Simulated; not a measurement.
**Li2ZrN2: density, localisation and related maps**

```
Li Zr N
1.0
     3.28633    0.00000    0.00000
    -1.64316    2.84604    0.00000
     0.00000    0.00000    5.46754
Li Zr N
2 1 2
Direct
  0.66667 0.33333 0.38222
  0.33333 0.66667 0.61778
  0.00000 0.00000 0.00000
  0.66667 0.33333 0.77734
  0.33333 0.66667 0.22266
```

Space group P-3m1; a structure taken from a database or generated by program, which may or may not match a known phase.

Method: DFT PBE, scalar-relativistic, plane waves, PAW.

In a PAW calculation such maps are meaningful between the atoms, not at the nuclei.

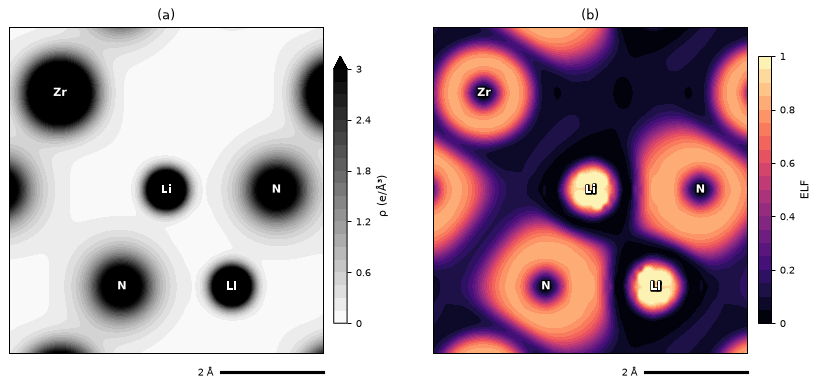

Figure 1. (a) valence electron density; (b) ELF on the (110) plane of the conventional cell.

What does the map show?

- Atoms in the plane: Li, Zr and N.
- Li–N (2.09 Å): ρ at the midpoint is about 0.34 e/Å³; the ELF peaks at about 0.85 in the valence shell of N, 0.7 Å from its nucleus, and falls to about 0 next to Li (an ionic contact with no shared pair).
- Li–N (2.16 Å): the density is about 0.29 e/Å³ at the midpoint; the ELF peaks at about 0.85 in the valence shell of N, 0.9 Å from its nucleus, and falls to about 0 next to Li (a closed-shell, largely ionic contact).
- Between the atoms the lowest density in this plane is 0.03 e/Å³.
- The features right at Li and Zr lie inside the PAW spheres, where the map follows smoothed inner orbitals and isn't to be read closely.

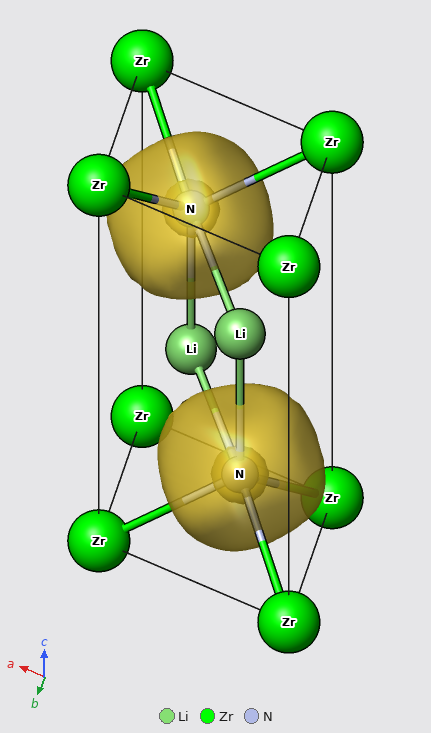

Figure 2. Isosurface of the ELF at 0.6 (yellow), seen at an oblique angle. Only the valence region is drawn (cores and ρ < 0.01 e/Å³ removed). Sticks mark near contacts.

What do the ELF domains correspond to?

At this value the surface marks out two regions wrapped around N (the valence shell of each), counted in one cell of 5 atoms. Regions shared between cells count once.


 Zr–N (2.25 Å): the ELF peaks at about 0.80 in the valence shell of N, 0.6 Å from its nucleus, and drops to about 0.20 between the two atoms; no shared electron pair shows on this line.

Metal or insulator at this level of theory?

It is gapped, with a Kohn–Sham gap of 1.7 eV at the computed k-points (the band edges may lie off the mesh, which would make the gap smaller).

Timing: the PBE cell relaxation behind this (5 atoms in its input) took 2 min of wall time on one thread of Intel Xeon at 2.5 GHz (Skylake/Cascade Lake), with a peak memory of 0.43 GiB. Launch command: `dft run input.yaml --threads 1 --pin off --max-ram 2560MiB --backend cpu --events-out ev --progress --plain --runs-dir out`. The host was shared with other jobs. The program was a development build.
